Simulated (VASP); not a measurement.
**Run report: TiS, optical-spectrum calculation (part 3 of 3)**

The same run, continued: TiS (P-6m2, 2 atoms in the cell); Kohn-Sham DFT of a periodic cell, PBE, DFT+U, VASP PAW PBE potentials, materialsproject, no spin polarisation (VASP 6.6.1); cutoff 520 eV, 9×9×8 k-mesh, Gaussian smearing of 0.1 eV. The structure derives from a Materials Project entry. It belongs to a series of runs on one base structure; here: volume scaled by 1.04.

### Parts of OUTCAR, continued
```
    89.33425     0.91111     0.91111     0.91089     0.00000     0.00000    -0.00000
    90.36108     0.91347     0.91347     0.91325     0.00000     0.00000    -0.00000
    91.38791     0.91572     0.91572     0.91551     0.00000     0.00000    -0.00000
    92.41474     0.91787     0.91787     0.91766     0.00000     0.00000    -0.00000
    93.44157     0.91993     0.91993     0.91973     0.00000     0.00000    -0.00000
    94.46840     0.92191     0.92191     0.92171     0.00000     0.00000    -0.00000
    95.49523     0.92381     0.92381     0.92362     0.00000     0.00000    -0.00000
    96.52206     0.92564     0.92564     0.92544     0.00000     0.00000    -0.00000
    97.54889     0.92739     0.92739     0.92720     0.00000     0.00000    -0.00000
    98.57572     0.92908     0.92908     0.92889     0.00000     0.00000    -0.00000
    99.60255     0.93071     0.93071     0.93052     0.00000     0.00000    -0.00000
   100.62938     0.93228     0.93228     0.93210     0.00000     0.00000    -0.00000
   101.65621     0.93379     0.93379     0.93361     0.00000     0.00000    -0.00000

  frequency dependent IMAGINARY DIELECTRIC FUNCTION (independent particle, no local field effects) current-current
     E(ev)      X         Y         Z        XY        YZ        ZX
  --------------------------------------------------------------------------------------------------------------
     0.00000    12.19183    12.19183     0.02363     0.00000     0.00000    -0.00000
     1.02683    50.21134    50.21134    53.36600    -0.00000    -0.00000    -0.00000
     2.05366    16.30814    16.30814    17.81632     0.00000    -0.00000     0.00000
     3.08049     9.97235     9.97235    11.29632     0.00000    -0.00000    -0.00000
     4.10732     6.64089     6.64089     7.55966     0.00000     0.00000    -0.00000
     5.13415    12.67617    12.67617     8.61515    -0.00000     0.00000     0.00000
     6.16098     7.08259     7.08259     9.99335     0.00000     0.00000    -0.00000
     7.18781     5.44833     5.44833     5.97896     0.00000    -0.00000    -0.00000
     8.21464     5.36158     5.36158     9.09926    -0.00000     0.00000     0.00000
     9.24147     1.76457     1.76457     0.46411     0.00000     0.00000    -0.00000
    10.26830     5.55107     5.55107     6.76439     0.00000     0.00000    -0.00000
    11.29513     5.38836     5.38836     3.41544     0.00000     0.00000    -0.00000
    12.32197     2.03219     2.03219     3.34228     0.00000     0.00000    -0.00000
    13.34880     2.01773     2.01773     2.04966     0.00000    -0.00000     0.00000
    14.37563     1.60431     1.60431     0.89585     0.00000     0.00000     0.00000
    15.40246     0.86723     0.86723     1.42255     0.00000     0.00000     0.00000
    16.42929     0.74630     0.74630     0.48843    -0.00000    -0.00000    -0.00000
    17.45612     0.77801     0.77801     0.25514     0.00000     0.00000     0.00000
    18.48295     0.21893     0.21893     0.43843     0.00000    -0.00000    -0.00000
    19.50978     0.20461     0.20461     0.06651     0.00000    -0.00000    -0.00000
    20.53661     0.19936     0.19936     0.09222    -0.00000     0.00000    -0.00000
    21.56344     0.24713     0.24713     0.24274     0.00000    -0.00000    -0.00000
    22.59027     0.13096     0.13096     0.12397     0.00000     0.00000    -0.00000
    23.61710     0.10412     0.10412     0.05524     0.00000     0.00000    -0.00000
    24.64393     0.06805     0.06805     0.08301    -0.00000    -0.00000     0.00000
    25.67076     0.09505     0.09505     0.08359     0.00000     0.00000     0.00000
    26.69759     0.08524     0.08524     0.03357     0.00000    -0.00000     0.00000
    27.72442     0.11238     0.11238     0.03272     0.00000     0.00000     0.00000
    28.75125     0.07826     0.07826     0.04260     0.00000     0.00000    -0.00000
    29.77808     0.04420     0.04420     0.03119     0.00000     0.00000     0.00000
    30.80491     0.10453     0.10453     0.06342     0.00000     0.00000     0.00000
    31.83174     0.04972     0.04972     0.04086    -0.00000     0.00000    -0.00000
    32.85857     0.07770     0.07770     0.04443     0.00000    -0.00000    -0.00000
    33.88540     0.06949     0.06949     0.04290     0.00000     0.00000    -0.00000
    34.91224     0.72735     0.72735     0.38649    -0.00000     0.00000     0.00000
    35.93907     1.93140     1.93140     1.80501     0.00000     0.00000    -0.00000
    36.96590     2.32559     2.32559     2.34959     0.00000    -0.00000    -0.00000
    37.99273     0.44641     0.44641     1.10387     0.00000     0.00000    -0.00000
    39.01956     0.18636     0.18636     0.13882     0.00000     0.00000     0.00000
    40.04639     0.21091     0.21091     0.28064     0.00000     0.00000     0.00000
    41.07322     0.14676     0.14676     0.16706     0.00000    -0.00000     0.00000
    42.10005     0.13901     0.13901     0.17667     0.00000     0.00000     0.00000
    43.12688     0.10914     0.10914     0.08801     0.00000     0.00000    -0.00000
    44.15371     0.09149     0.09149     0.08605     0.00000    -0.00000    -0.00000
    45.18054     0.05455     0.05455     0.04950     0.00000    -0.00000     0.00000
    46.20737     0.03958     0.03958     0.04945     0.00000    -0.00000    -0.00000
    47.23420     0.03679     0.03679     0.04098     0.00000     0.00000    -0.00000
    48.26103     0.02265     0.02265     0.02626     0.00000     0.00000    -0.00000
    49.28786     0.01681     0.01681     0.03323     0.00000    -0.00000     0.00000
    50.31469     0.02722     0.02722     0.01859     0.00000     0.00000    -0.00000
    51.34152     0.01653     0.01653     0.01452     0.00000    -0.00000     0.00000
    52.36835     0.01918     0.01918     0.00916     0.00000     0.00000     0.00000
    53.39518     0.01289     0.01289     0.02650    -0.00000     0.00000     0.00000
    54.42201     0.01997     0.01997     0.00686     0.00000     0.00000    -0.00000
    55.44884     6.00129     6.00129     1.47888     0.00000    -0.00000    -0.00000
    56.47567     0.01321     0.01321     0.00474    -0.00000     0.00000    -0.00000
    57.50251     0.00471     0.00471     0.00579     0.00000    -0.00000    -0.00000
    58.52934     0.00717     0.00717     0.00336     0.00000     0.00000    -0.00000
    59.55617     0.00654     0.00654     0.00292     0.00000     0.00000    -0.00000
    60.58300     0.00331     0.00331     0.00569     0.00000    -0.00000    -0.00000
    61.60983     0.00529     0.00529     0.00968     0.00000     0.00000    -0.00000
    62.63666     0.00284     0.00284     0.00800     0.00000    -0.00000    -0.00000
    63.66349     0.00435     0.00435     0.00401     0.00000    -0.00000    -0.00000
    64.69032     0.00330     0.00330     0.00642     0.00000     0.00000    -0.00000
    65.71715     0.00642     0.00642     0.00782     0.00000     0.00000    -0.00000
    66.74398     0.00175     0.00175     0.00052     0.00000     0.00000    -0.00000
    67.77081     0.00237     0.00237     0.00285     0.00000     0.00000    -0.00000
    68.79764     0.00236     0.00236     0.00350     0.00000     0.00000    -0.00000
    69.82447     0.00348     0.00348     0.00247     0.00000     0.00000     0.00000
    70.85130     0.00513     0.00513     0.00516     0.00000     0.00000    -0.00000
    71.87813     0.00306     0.00306     0.00161     0.00000    -0.00000    -0.00000
    72.90496     0.00296     0.00296     0.00558     0.00000     0.00000    -0.00000
    73.93179     0.00587     0.00587     0.00459     0.00000    -0.00000    -0.00000
    74.95862     0.00386     0.00386     0.00780     0.00000     0.00000    -0.00000
    75.98545     0.00258     0.00258     0.00390     0.00000    -0.00000    -0.00000
    77.01228     0.00425     0.00425     0.00866     0.00000     0.00000    -0.00000
    78.03911     0.00344     0.00344     0.00361     0.00000     0.00000    -0.00000
    79.06594     0.00777     0.00777     0.00330    -0.00000    -0.00000    -0.00000
    80.09277     0.00092     0.00092     0.00042     0.00000    -0.00000    -0.00000
    81.11961     0.00001     0.00001     0.00000     0.00000     0.00000    -0.00000
    82.14644     0.00000     0.00000     0.00000     0.00000     0.00000     0.00000
    83.17327     0.00000     0.00000     0.00000     0.00000    -0.00000    -0.00000
    84.20010     0.00001     0.00001     0.00000     0.00000     0.00000     0.00000
    85.22693     0.00000     0.00000     0.00000    -0.00000    -0.00000    -0.00000
    86.25376     0.00000     0.00000     0.00000     0.00000     0.00000    -0.00000
    87.28059     0.00000     0.00000     0.00000     0.00000     0.00000    -0.00000
    88.30742     0.00000     0.00000     0.00000     0.00000     0.00000    -0.00000
    89.33425     0.00000     0.00000     0.00000     0.00000     0.00000    -0.00000
    90.36108     0.00000     0.00000     0.00000     0.00000     0.00000    -0.00000
    91.38791     0.00000     0.00000     0.00000     0.00000     0.00000    -0.00000
    92.41474     0.00000     0.00000     0.00000     0.00000     0.00000    -0.00000
    93.44157     0.00000     0.00000     0.00000     0.00000     0.00000    -0.00000
    94.46840     0.00000     0.00000     0.00000     0.00000     0.00000    -0.00000
    95.49523     0.00000     0.00000     0.00000     0.00000     0.00000    -0.00000
    96.52206     0.00000     0.00000     0.00000     0.00000     0.00000    -0.00000
    97.54889     0.00000     0.00000     0.00000     0.00000     0.00000    -0.00000
    98.57572     0.00000     0.00000     0.00000     0.00000     0.00000    -0.00000
    99.60255     0.00000     0.00000     0.00000     0.00000     0.00000    -0.00000
   100.62938     0.00000     0.00000     0.00000     0.00000     0.00000    -0.00000
   101.65621     0.00000     0.00000     0.00000     0.00000     0.00000    -0.00000

  frequency dependent      REAL DIELECTRIC FUNCTION (independent particle, no local field effects) current-current
     E(ev)        X           Y           Z          XY          YZ          ZX
  --------------------------------------------------------------------------------------------------------------
     0.00000    38.00461    38.00461    32.47704    -0.00000    -0.00000    -0.00000
     1.02683    19.25623    19.25623    14.99908    -0.00000    -0.00000    -0.00000
     2.05366    -0.30061    -0.30061     8.38425    -0.00000     0.00000     0.00000
     3.08049     1.29321     1.29321    -0.34006    -0.00000    -0.00000     0.00000
     4.10732     2.78446     2.78446     8.20348     0.00000    -0.00000     0.00000
     5.13415     3.25967     3.25967    -2.23431    -0.00000    -0.00000    -0.00000
     6.16098     0.21277     0.21277     0.61333    -0.00000    -0.00000    -0.00000
     7.18781    -1.83077    -1.83077    -2.33217    -0.00000    -0.00000    -0.00000
     8.21464    -1.30910    -1.30910    -1.60646    -0.00000     0.00000     0.00000
     9.24147    -0.73083    -0.73083    -2.24352     0.00000     0.00000     0.00000
    10.26830     0.97478     0.97478    -1.82812     0.00000     0.00000    -0.00000
    11.29513    -3.88014    -3.88014    -3.46725     0.00000    -0.00000     0.00000
    12.32197    -1.33526    -1.33526    -2.15949    -0.00000    -0.00000    -0.00000
    13.34880    -1.90158    -1.90158    -2.70448     0.00000     0.00000     0.00000
    14.37563    -1.72126    -1.72126    -1.19945     0.00000    -0.00000     0.00000
    15.40246    -1.06917    -1.06917    -0.87324    -0.00000     0.00000     0.00000
    16.42929    -0.95841    -0.95841    -1.14583    -0.00000     0.00000     0.00000
    17.45612    -0.59917    -0.59917    -0.68765     0.00000     0.00000     0.00000
    18.48295    -0.44440    -0.44440    -0.47092     0.00000     0.00000    -0.00000
    19.50978    -0.29037    -0.29037    -0.20719    -0.00000     0.00000     0.00000
    20.53661     0.00308     0.00308     0.07093    -0.00000     0.00000     0.00000
    21.56344     0.19864     0.19864     0.25052     0.00000     0.00000    -0.00000
    22.59027     0.26252     0.26252     0.22471     0.00000     0.00000     0.00000
    23.61710     0.32647     0.32647     0.35412    -0.00000     0.00000     0.00000
    24.64393     0.42038     0.42038     0.41291    -0.00000     0.00000    -0.00000
    25.67076     0.52143     0.52143     0.53667     0.00000     0.00000    -0.00000
    26.69759     0.61305     0.61305     0.59357    -0.00000     0.00000    -0.00000
    27.72442     0.70002     0.70002     0.69665    -0.00000     0.00000     0.00000
    28.75125     0.77328     0.77328     0.76827    -0.00000     0.00000     0.00000
    29.77808     0.83932     0.83932     0.84991     0.00000     0.00000    -0.00000
    30.80491     0.92831     0.92831     0.93844     0.00000     0.00000    -0.00000
    31.83174     1.04861     1.04861     1.05850    -0.00000     0.00000    -0.00000
    32.85857     1.17409     1.17409     1.18538    -0.00000     0.00000    -0.00000
    33.88540     1.46272     1.46272     1.46313     0.00000     0.00000    -0.00000
    34.91224     2.13679     2.13679     2.15919     0.00000     0.00000    -0.00000
    35.93907     1.63739     1.63739     2.06082    -0.00000    -0.00000    -0.00000
    36.96590    -0.25141    -0.25141    -0.69471    -0.00000    -0.00000     0.00000
    37.99273    -0.24349    -0.24349    -0.28236     0.00000    -0.00000    -0.00000
    39.01956     0.06216     0.06216     0.03072    -0.00000    -0.00000     0.00000
    40.04639     0.28990     0.28990     0.27877     0.00000    -0.00000     0.00000
    41.07322     0.40625     0.40625     0.35500    -0.00000    -0.00000    -0.00000
    42.10005     0.37534     0.37534     0.36617    -0.00000    -0.00000     0.00000
    43.12688     0.52094     0.52094     0.51765     0.00000    -0.00000    -0.00000
    44.15371     0.53630     0.53630     0.54366     0.00000    -0.00000     0.00000
    45.18054     0.56946     0.56946     0.57358    -0.00000    -0.00000     0.00000
    46.20737     0.61803     0.61803     0.62054     0.00000    -0.00000     0.00000
    47.23420     0.65750     0.65750     0.65563     0.00000    -0.00000     0.00000
    48.26103     0.69723     0.69723     0.69155     0.00000    -0.00000     0.00000
    49.28786     0.74044     0.74044     0.73445     0.00000    -0.00000     0.00000
    50.31469     0.77217     0.77217     0.77003     0.00000    -0.00000     0.00000
    51.34152     0.81291     0.81291     0.79923     0.00000    -0.00000     0.00000
    52.36835     0.87301     0.87301     0.86175     0.00000    -0.00000     0.00000
    53.39518     0.94517     0.94517     0.93480     0.00000    -0.00000     0.00000
    54.42201     1.18176     1.18176     1.11914     0.00000    -0.00000     0.00000
    55.44884     0.82494     0.82494     2.37844     0.00000    -0.00000     0.00000
    56.47567     0.34132     0.34132     0.27331     0.00000    -0.00000     0.00000
    57.50251     0.56481     0.56481     0.54944     0.00000    -0.00000     0.00000
    58.52934     0.64941     0.64941     0.64326     0.00000    -0.00000     0.00000
    59.55617     0.69743     0.69743     0.69277     0.00000    -0.00000     0.00000
    60.58300     0.72466     0.72466     0.72140     0.00000    -0.00000     0.00000
    61.60983     0.75006     0.75006     0.74852     0.00000    -0.00000     0.00000
    62.63666     0.76390     0.76390     0.76304     0.00000    -0.00000     0.00000
    63.66349     0.78059     0.78059     0.77945     0.00000    -0.00000     0.00000
    64.69032     0.78997     0.78997     0.79074     0.00000    -0.00000     0.00000
    65.71715     0.80304     0.80304     0.80233     0.00000    -0.00000     0.00000
    66.74398     0.81247     0.81247     0.81141     0.00000    -0.00000     0.00000
    67.77081     0.82186     0.82186     0.82165     0.00000    -0.00000     0.00000
    68.79764     0.82978     0.82978     0.82910     0.00000    -0.00000     0.00000
    69.82447     0.83796     0.83796     0.83770     0.00000    -0.00000     0.00000
    70.85130     0.84467     0.84467     0.84472     0.00000    -0.00000     0.00000
    71.87813     0.85143     0.85143     0.85077     0.00000    -0.00000     0.00000
    72.90496     0.85518     0.85518     0.85530     0.00000    -0.00000     0.00000
    73.93179     0.86145     0.86145     0.86169     0.00000    -0.00000     0.00000
    74.95862     0.86494     0.86494     0.86394     0.00000    -0.00000     0.00000
    75.98545     0.86960     0.86960     0.87004     0.00000    -0.00000     0.00000
    77.01228     0.87085     0.87085     0.87078     0.00000    -0.00000     0.00000
    78.03911     0.87700     0.87700     0.87656     0.00000    -0.00000     0.00000
    79.06594     0.87825     0.87825     0.87780     0.00000    -0.00000     0.00000
    80.09277     0.88168     0.88168     0.88149     0.00000    -0.00000     0.00000
    81.11961     0.88667     0.88667     0.88641     0.00000    -0.00000     0.00000
    82.14644     0.89059     0.89059     0.89036     0.00000    -0.00000     0.00000
    83.17327     0.89416     0.89416     0.89390     0.00000    -0.00000     0.00000
    84.20010     0.89737     0.89737     0.89716     0.00000    -0.00000     0.00000
    85.22693     0.90046     0.90046     0.90023     0.00000    -0.00000     0.00000
    86.25376     0.90335     0.90335     0.90311     0.00000    -0.00000     0.00000
    87.28059     0.90608     0.90608     0.90584     0.00000    -0.00000     0.00000
    88.30742     0.90867     0.90867     0.90844     0.00000    -0.00000     0.00000
    89.33425     0.91114     0.91114     0.91091     0.00000    -0.00000     0.00000
    90.36108     0.91350     0.91350     0.91327     0.00000    -0.00000     0.00000
    91.38791     0.91575     0.91575     0.91552     0.00000    -0.00000     0.00000
    92.41474     0.91790     0.91790     0.91768     0.00000    -0.00000     0.00000
    93.44157     0.91996     0.91996     0.91975     0.00000    -0.00000     0.00000
    94.46840     0.92194     0.92194     0.92173     0.00000    -0.00000     0.00000
    95.49523     0.92384     0.92384     0.92363     0.00000    -0.00000     0.00000
    96.52206     0.92567     0.92567     0.92546     0.00000    -0.00000     0.00000
    97.54889     0.92742     0.92742     0.92722     0.00000    -0.00000     0.00000
    98.57572     0.92911     0.92911     0.92891     0.00000    -0.00000     0.00000
    99.60255     0.93074     0.93074     0.93054     0.00000    -0.00000     0.00000
   100.62938     0.93230     0.93230     0.93211     0.00000    -0.00000     0.00000
   101.65621     0.93382     0.93382     0.93362     0.00000    -0.00000     0.00000
```

### CONTCAR
```
TiS
   1.00000000000000
     3.3101648012000000    0.0000000000000000    0.0000000000000000
    -1.6550824006000000    2.8666868084999999    0.0000000000000000
     0.0000000000000000    0.0000000000000000    3.2593967294000001
  Ti              S
     1     1
Direct
     0.6666666667000030    0.3333333332999970    0.0000000000000000
     0.0000000000000000    0.0000000000000000    0.5000000000000000

  0.00000000E+00  0.00000000E+00  0.00000000E+00
  0.00000000E+00  0.00000000E+00  0.00000000E+00
```

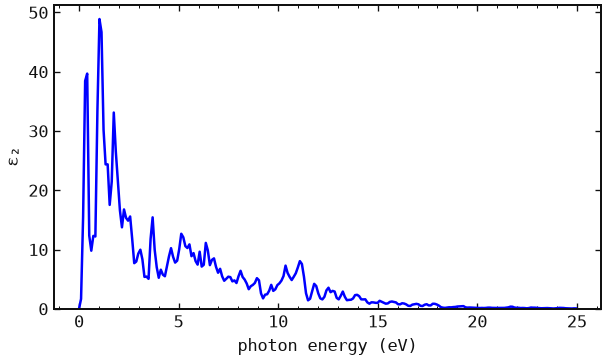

Fig. 1: Imaginary part of the dielectric function (first component that the program prints). The highest peak, 48.9, lies at 1.03 eV.

This output came from the following input.

### INCAR
```
SYSTEM = TiS
  PREC = Accurate
  ENCUT = 520
  EDIFF = 1E-7
  ISMEAR = 0
  SIGMA = 0.1
  LREAL = .FALSE.
  LASPH = .TRUE.
  NELM = 100
  ALGO = Normal
  ISIF = 2
  LWAVE = .FALSE.
  LCHARG = .FALSE.
  LMAXMIX = 4
  LDAU = .TRUE.
  LDAUTYPE = 2
  LDAUL = 2 -1
  LDAUU = 3.5 0
  LDAUJ = 0 0
  LDAUPRINT = 1
  GGA = PE
  LOPTICS = .TRUE.
  NBANDS = 40
  NEDOS = 1000
  CSHIFT = 0.1
```

### KPOINTS
```
Automatic mesh
0
G
  9 9 8
  0 0 0
```

### POSCAR
```
TiS
1.0
    3.3101648012      0.0000000000      0.0000000000
   -1.6550824006      2.8666868085      0.0000000000
    0.0000000000      0.0000000000      3.2593967294
Ti S
1 1
Direct
    0.6666666667      0.3333333333      0.0000000000
    0.0000000000      0.0000000000      0.5000000000
```

Command:
```bash
cat potpaw_PBE.64/Ti_pv/POTCAR potpaw_PBE.64/S/POTCAR > POTCAR
mpirun -np 1 vasp_std > vasp.out
```

### Summary

- outcome: converged
- space group (tolerance 0.01 Å): P-6m2 (187)
- electrons treated: 16
- free energy: −12.0172 eV
- Fermi energy of the self-consistent step: 8.397 eV
- gap on the k-point mesh: none (metallic)
- pressure: 1.35 GPa
- largest force (length of the vector): under 0.001 eV/Å
- hardware: 1 thread of Intel Xeon (Emerald Rapids), 450 GiB of memory available, shared host
- wall time: 59 s
- peak memory: 0.22 GiB
